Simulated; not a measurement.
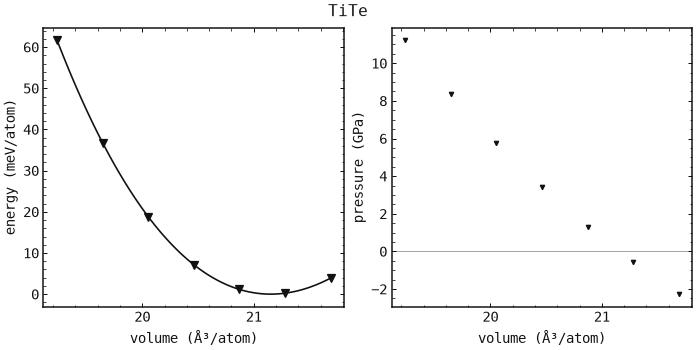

Energy and pressure against volume for TiTe, space group P6_3/mmc (No. 194).

A third-order Birch–Murnaghan fit gives V0 = 21.15 Å³/atom, B0 = 95.7 GPa and B′ = 4.4. The energy is 61.65 meV/atom at volume 19.24 Å³/atom and 3.90 meV/atom at 21.69 Å³/atom; the lowest computed point is at volume 21.28 Å³/atom (0.23 meV/atom), in a single well. The pressure falls from 11.22 GPa at volume 19.24 Å³/atom to −2.27 GPa at 21.69 Å³/atom, and changes sign near 21.16 Å³/atom.

Calculation: plane-wave DFT, no spin polarisation; energies at scaled volumes of the given cell, shape and fractions fixed, counted from the fit's minimum, third-order Birch-Murnaghan fit. Level: PBEsol.

- k mesh: 8×8×4
- occupations: Fermi–Dirac
- smearing width: 0.05 eV
- potentials: built-in PAW
- wave cutoff: 420 eV
- density cutoff: 1680 eV

The given structure:
```yaml
crystal:
  lattice:
    - [3.84200, 0.00000, 0.00000]
    - [-1.92100, 3.32727, 0.00000]
    - [0.00000, 0.00000, 6.40300]
  atoms:
    - { symbol: Te, position: [0.66667, 0.33333, 0.75000] }
    - { symbol: Te, position: [0.33333, 0.66667, 0.25000] }
    - { symbol: Ti, position: [0.00000, 0.00000, 0.50000] }
    - { symbol: Ti, position: [0.00000, 0.00000, 0.00000] }
```

Caveats: the atomic fractions, and in a volume scan the shape, are frozen while scaling, which makes layered, chain and framework solids too stiff.

Time and hardware: a run of the PBEsol equation of state behind this (4 atoms in its input) needed 20 s (wall time) on one thread of Intel Xeon at 2.3 GHz. The host was shared, so the time is rough. The program was a development build.
